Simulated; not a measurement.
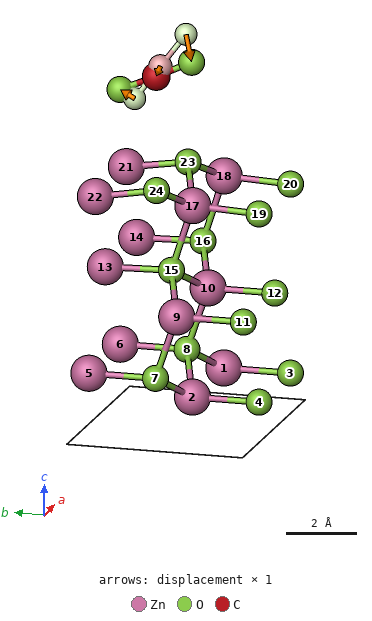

A constrained relaxation of a slab of composition Zn$_{12}$CO$_{14}$ (cut from the P6_3mc phase). The starting structure is drawn faded, the final one solid; orange arrows show the displacements, at their true length.

Style: ball-and-stick. Shown: the cell of the calculation, outlined in the plane, without the vacuum (origin shifted), from a free direction.

Case: 1 CO2 a cell, tilted, over a hollow Zn-O-Zn site. The slab is the (1 0 0) face of ZnO with CO2 on it. 12 atoms are held fixed.

The calculation used an electronic-structure code, DFT PBE, scalar-relativistic, plane waves, PAW. Settings: plane-wave cutoff 420 eV; k-point mesh 3 × 3 × 1; occupations gaussian; smearing width 0.05 eV; no spin polarisation; dipole correction; atoms relaxed in a fixed cell; force threshold 0.04 eV/Å; at most 100 steps.

Q: Atoms of which element are displaced furthest, and by how much?

A: Oxygen: up to 0.83 Å, against 0.33 Å for carbon.

Q: What did the optimiser do to the structure, and how much energy did it gain?

A: The atom that moves furthest is an O atom (0.83 Å at 16° to the normal (−c side)). Largest moves by element: O 0.83 Å, C 0.33 Å, Zn 0.04 Å. The cell doesn't change. Among the contacts that change: C–O 1.237 → 1.166 Å, O–Zn 2.103 → 2.090 Å, O–Zn 1.863 → 1.875 Å, O–Zn 2.061 → 2.052 Å. Bond angles that change, for instance: O–C–O 180.0° → 178.0°. Over 10 accepted moves (12 points after the start) the energy falls by 0.558 eV per cell of the calculation. The largest force component left free by the constraints goes from 4.7 to 0.019 eV/Å. The line search rejected the trial step at point 4 of the run, counted from 0. 1 step only repeated the SCF at the same geometry. The run took 8.3 min on 4 threads of Arm Neoverse V1, with other jobs on the host, peak memory 2.7 GiB.

Limits of the set-up: the periodic images lie only 5.3 Å apart, so the values are limited by the cell's size.
